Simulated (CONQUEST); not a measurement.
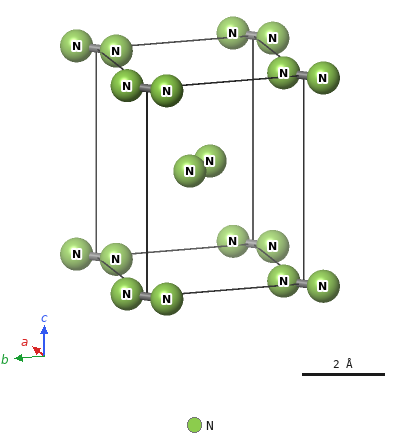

The starting structure (ball-and-stick view of the cell of the calculation, seen at an oblique angle). Near neighbours in the crystal (not all of them lie inside the picture): N has 1 N at 1.09 Å.

# Geometry relaxation, with input and output: N

- system: N (P4₂/mnm, 4 atoms in the cell)
- method: Kohn-Sham DFT of a periodic cell, PBE, PseudoDojo NC PBE (CONQUEST 1.3)

The structure derives from a Materials Project entry. The run did not end well. It belongs to a series of runs on one base structure; here: volume scaled by 0.96.

What the program printed:
```
Simulation cell dimensions:     4.0289 A  x     4.0289 A  x     5.2737 A

      Atomic coordinates (A )
         Atom         X         Y         Z  Species
            1    4.5355    3.0779    4.9829        1
            2    0.7288    0.7288    0.0000        1
            3    3.0779    4.5355    4.9829        1
            4    6.8847    6.8847    0.0000        1

         Monkhorst-Pack mesh:   7 x   7 x   5 gamma-centred
        This calculation includes non-local pseudopotentials,
         with a maximum core radius of      5.48397234

    Job title: N
    Job to be run: SQNM atomic relaxation

    Ground state search:
      Support functions represented with PAO basis
      1:1 PAO to SF mapping
      Non-spin-polarised electrons
      Solving for the K matrix using diagonalisation
      Using Fermi-Dirac smearing

    Integration grid size:     60 x   60 x   64

    Integration grid spacing:  0.067 A  x 0.067 A  x 0.082 A

    Number of species:  1
    --------------------------------------------------------
    |   #  mass (au)  Charge (e)  SF Rad (A )  NSF  Label  |
    --------------------------------------------------------
    |   1     14.010       5.000        3.049    9  N      |
    --------------------------------------------------------
          SCF tolerance:                 0.00000100
          SCF iterations:               100

    The functional used will be GGA PBE96

           radial cut-off to be used is taken to be max PAO cut-off radius for this species:    5.483972

           greatest ang. mom. for making density from PAOs:  2
    Minimum blocs/proc is     3600. Maximum blocs/proc is     3600
    set_atom_dens: In set_atomic_density, electrons :      20.000000000000
 matrix_size & matrix_size_padH =           36          36

    Screened ion int: energy:     -30.421285967218 Ha

    sqnm: starting SQNM atomic relaxation
    sqnm: Tolerance:   0.0010 Ha/A  Maximum steps:   30
      PulayMixSC: Starting Pulay mixing, A_up =  0.500 A_dn =  0.500
      PulayMixSC: Spin non-polarised calculation.
          Harris-Foulkes Energy            :       -41.233619241740620 Ha
      PulayMixSC: Pulay iteration     1 residual:              0.10880E-01
          Harris-Foulkes Energy            :       -41.217448435811356 Ha
      PulayMixSC: Pulay iteration     2 residual:              0.51706E-02
          Harris-Foulkes Energy            :       -41.214291941833366 Ha
      PulayMixSC: Pulay iteration     3 residual:              0.35940E-03
          Harris-Foulkes Energy            :       -41.214214856695634 Ha
      PulayMixSC: Pulay iteration     4 residual:              0.18808E-04
          Harris-Foulkes Energy            :       -41.214214830962860 Ha
      PulayMixSC: Pulay iteration     5 residual:              0.30680E-05
          Harris-Foulkes Energy            :       -41.214214828011642 Ha
      PulayMixSC: Pulay iteration     6 residual:              0.26466E-06
      PulayMixSC: Reached SCF tolerance of  0.26466E-06 after      6 iterations
      | Number of electrons      =        20.000010
      |* Harris-Foulkes energy   =       -41.214214828011642 Ha
      |* DFT total energy        =       -41.214214827924209 Ha

      force: Forces on atoms (Ha/A )
      force:  Atom   X              Y              Z
      force:     1   0.3333910244  -0.3333910244   0.0000000000
      force:     2   0.3333910244   0.3333910244   0.0000000000
      force:     3  -0.3333910244   0.3333910244  -0.0000000000
      force:     4  -0.3333910244  -0.3333910244  -0.0000000000

      force: Maximum force :        0.33339102(Ha/A ) on atom         4 in y direction
      force: Force Residual:        0.47148611 Ha/A
      force: Total stress:        -25.86124223    -0.00000000    -0.00000000 GPa
                            -0.00000000   -25.86124223    -0.00000000
                            -0.00000000    -0.00000000     0.51584410
      force: Average pressure:     17.06888012 GPa

      get_E_and_F: Change in energy during last step of electronic optimisation:  0.29512E-08

    GeomOpt - Iter:    0 MaxF:   0.33339102 Ha/A  E:     -41.21421483 Ha dE:     0.00000000 Ha

      back_lm: Initial energy is       -41.214215 Ha
      PulayMixSC: Starting Pulay mixing, A_up =  0.500 A_dn =  0.500
      PulayMixSC: Spin non-polarised calculation.
          Harris-Foulkes Energy            :       -41.183634697872201 Ha
      PulayMixSC: Pulay iteration     1 residual:              0.58636E-02
          Harris-Foulkes Energy            :       -41.176473483383042 Ha
      PulayMixSC: Pulay iteration     2 residual:              0.26613E-02
          Harris-Foulkes Energy            :       -41.174900251275531 Ha
      PulayMixSC: Pulay iteration     3 residual:              0.17903E-03
          Harris-Foulkes Energy            :       -41.174882703557216 Ha
      PulayMixSC: Pulay iteration     4 residual:              0.13990E-04
          Harris-Foulkes Energy            :       -41.174882659858305 Ha
[... 60 further cycles ...]
      PulayMixSC: Pulay iteration     2 residual:              0.66373E-04
          Harris-Foulkes Energy            :       -41.248828228614592 Ha
      PulayMixSC: Pulay iteration     3 residual:              0.38088E-05
          Harris-Foulkes Energy            :       -41.248828219661604 Ha
      PulayMixSC: Pulay iteration     4 residual:              0.31733E-06
      PulayMixSC: Reached SCF tolerance of  0.31733E-06 after      4 iterations
      | Number of electrons      =        20.000010
      |* Harris-Foulkes energy   =       -41.248828219661604 Ha
      |* DFT total energy        =       -41.248828219602601 Ha
      get_E_and_F: Change in energy during last step of electronic optimisation:  0.89530E-08
      PulayMixSC: Starting Pulay mixing, A_up =  0.500 A_dn =  0.500
      PulayMixSC: Spin non-polarised calculation.
          Harris-Foulkes Energy            :       -41.249483240185093 Ha
      PulayMixSC: Pulay iteration     1 residual:              0.70508E-04
          Harris-Foulkes Energy            :       -41.249482170765376 Ha
      PulayMixSC: Pulay iteration     2 residual:              0.32563E-04
          Harris-Foulkes Energy            :       -41.249481925884602 Ha
      PulayMixSC: Pulay iteration     3 residual:              0.18407E-05
          Harris-Foulkes Energy            :       -41.249481923851391 Ha
      PulayMixSC: Pulay iteration     4 residual:              0.15521E-06
      PulayMixSC: Reached SCF tolerance of  0.15521E-06 after      4 iterations
      | Number of electrons      =        20.000010
      |* Harris-Foulkes energy   =       -41.249481923851391 Ha
      |* DFT total energy        =       -41.249481923829876 Ha
      get_E_and_F: Change in energy during last step of electronic optimisation:  0.20332E-08
      PulayMixSC: Starting Pulay mixing, A_up =  0.500 A_dn =  0.500
      PulayMixSC: Spin non-polarised calculation.
          Harris-Foulkes Energy            :       -41.249777458644068 Ha
      PulayMixSC: Pulay iteration     1 residual:              0.34573E-04
          Harris-Foulkes Energy            :       -41.249777202490087 Ha
      PulayMixSC: Pulay iteration     2 residual:              0.15971E-04
          Harris-Foulkes Energy            :       -41.249777144328007 Ha
      PulayMixSC: Pulay iteration     3 residual:              0.90089E-06
      PulayMixSC: Reached SCF tolerance of  0.90089E-06 after      3 iterations
      | Number of electrons      =        20.000010
      |* Harris-Foulkes energy   =       -41.249777144328007 Ha
      |* DFT total energy        =       -41.249777143660481 Ha
      get_E_and_F: Change in energy during last step of electronic optimisation:  0.58162E-07
  Error in process    1
  Failed to reduce energy in backtrack_linemin.  Final step size:       0.000313971095

MPI_ABORT
```

File coords.dat:
```
    4.0288651770     0.0000000000     0.0000000000
    0.0000000000     4.0288651770     0.0000000000
    0.0000000000     0.0000000000     5.2736623220
4
  0.5957248000   0.4042752000   0.5000000000 1 T T T
  0.0957248000   0.0957248000   0.0000000000 1 T T T
  0.4042752000   0.5957248000   0.5000000000 1 T T T
  0.9042752000   0.9042752000   0.0000000000 1 T T T
```

Trajectory as extended XYZ (Å, eV, eV/Å), 2 frames, from step=0 to step=1:
```
4
Lattice="4.0289 0.0000 0.0000 0.0000 4.0289 0.0000 0.0000 0.0000 5.2737" Properties=species:S:1:pos:R:3:forces:R:3 step=0 energy=-1121.49592
N     2.4001    1.6288    2.6368    9.0720  -9.0720   0.0000
N     0.3857    0.3857    0.0000    9.0720   9.0720   0.0000
N     1.6288    2.4001    2.6368   -9.0720   9.0720   0.0000
N     3.6432    3.6432    0.0000   -9.0720  -9.0720   0.0000
4
Lattice="4.0289 0.0000 0.0000 0.0000 4.0289 0.0000 0.0000 0.0000 5.2737" Properties=species:S:1:pos:R:3:forces:R:3 step=1 energy=-1122.47092
N     2.4404    1.5885    2.6368   82.9552 -82.9552   0.0000
N     0.4260    0.4260    0.0000   82.9552  82.9552   0.0000
N     1.5885    2.4404    2.6368  -82.9552  82.9552   0.0000
N     3.6029    3.6029    0.0000  -82.9552 -82.9552   0.0000
```

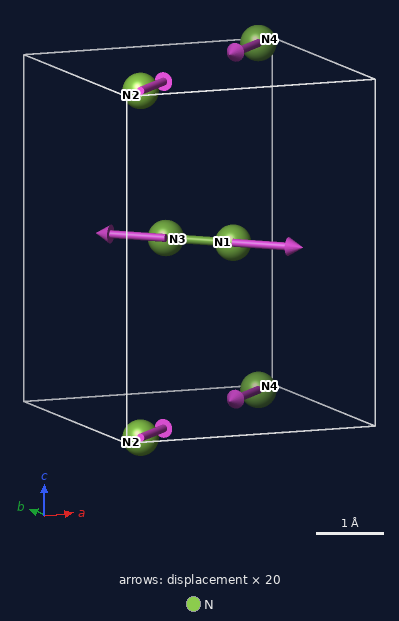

The starting structure with the displacements as pink arrows, magnified 20 times (ball-and-stick view of the cell of the calculation, seen slightly off an axis). The run failed before the relaxation converged. The energy falls by 244 meV per atom in 1 geometry step. Largest force component: 9.1 eV/Å at the start, 83 eV/Å at the end. The largest moves, 0.057 Å, are those of N1, N2, N3 and N4. The cell stays as it was. Among the contacts that change: N1–N3 1.091 → 1.205 Å. The space group stays P4_2/mnm (No. 136). (Atoms are counted from 1 in the order of the input.)

This output came from the following input.

Input:
```
IO.Title N
IO.Coordinates coords.dat
IO.FractionalAtomicCoords T
IO.Iprint 2
IO.Iprint_init 1
General.NumberOfSpecies 1
General.PseudopotentialType hamann
General.DistanceUnits A
AtomMove.TypeOfRun sqnm
AtomMove.FullStress T
Grid.GridCutoff 200
DM.SolutionMethod diagon
Diag.MPMesh T
Diag.GammaCentred T
Diag.MPMeshX 7
Diag.MPMeshY 7
Diag.MPMeshZ 5
Diag.kT 0.00099223
minE.SCTolerance 1e-6
SC.MaxIters 100
IO.AtomChargeOutput T
AtomMove.NumSteps 30
AtomMove.WriteExtXYZ T
AtomMove.OutputFreq 1
AtomMove.WriteXSF F
AtomMove.MaxForceTol 1e-3
IO.DumpChargeDensity T
IO.DumpTotPot T
%block ChemicalSpeciesLabel
1 14.010 N
%endblock
```

Launched with:
```bash
Conquest
```

Outcome:

- outcome: ended with an error
- space group (tolerance 0.01 Å): P4₂/mnm (136)
- final volume: 85.60 Å³
- final cell: a = 4.029 Å, b = 4.029 Å, c = 5.274 Å, α = 90.00°, β = 90.00°, γ = 90.00°
- hardware: 1 thread of Intel Xeon @ 2.50GHz (Skylake/Cascade Lake), 16 GiB of memory available, shared host
- wall time: 4.2 min
- peak memory: 0.47 GiB

Diagnosis:

Settings noted for this run: volume scaled by 0.96. The run ended with an error. Further notes kept with the run: Error: Failed to reduce energy in backtrack_linemin.  Final step size:       0.000313971095; update_H: Charge density from K is strange, requires large scale factor: 1.145046665000. Points of doubt noted for this run: output prints bohr positions as angstrom; small atomic basis.
